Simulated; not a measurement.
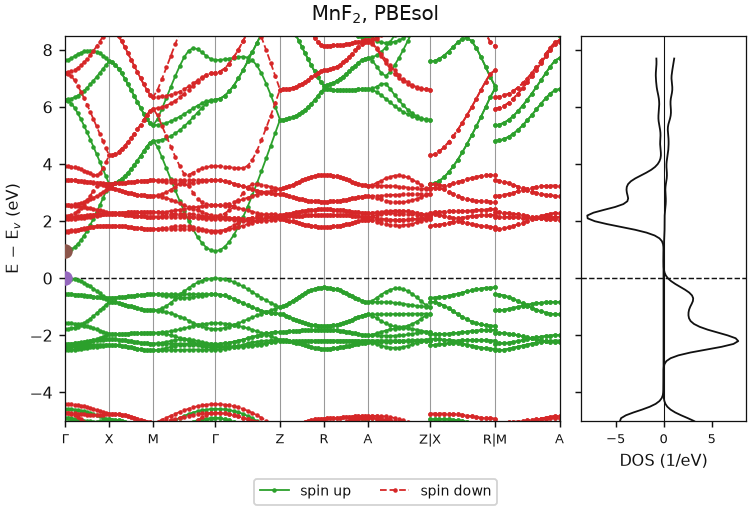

Write a caption that states what the plot shows.

Band structure and density of states of rutile-type MnF₂, space group P4_2/mnm (No. 136), 6 atoms in the cell (a = 4.874 Å, c = 3.311 Å (tetragonal axes)). Computed with an electronic-structure code: PBEsol, PseudoDojo stringent (PBEsol files), collinear spin, ferromagnetic start, no spin-orbit coupling, 6×6×8 k mesh, 1769 eV cutoff. Energies are counted from the top of the valence band. Spin-down states are drawn negative. The DOS curve is built from the levels of the k mesh with Gaussians 0.55 eV wide, which also blur the band edges; ripples of that width can come from the mesh.

The material is gapped. The gap along this path is 0.95 eV and direct: both edges lie at Γ. The top filled level has spin up and the bottom empty one spin up. The two spin channels differ: the cell has a net moment of 10.0 μB, with spin up in the majority.

The run ends ferromagnetic, with 10.00 μB a cell. The magnetic state is the one that this start led to; another may lie lower. LDA, GGA and most meta-GGA functionals understate gaps.

Run time: the PBEsol band structure behind this (6 atoms in its input) needed 59 s on 2 threads of AMD EPYC 9R45 (Zen 5), with a peak memory of 3.3 GiB. Launch command: `dft run input.yaml --threads 2 --pin off --max-ram 5632MiB --backend cpu --events-out ev --progress --plain --runs-dir out`. The host was shared with other jobs. The program was a development build.
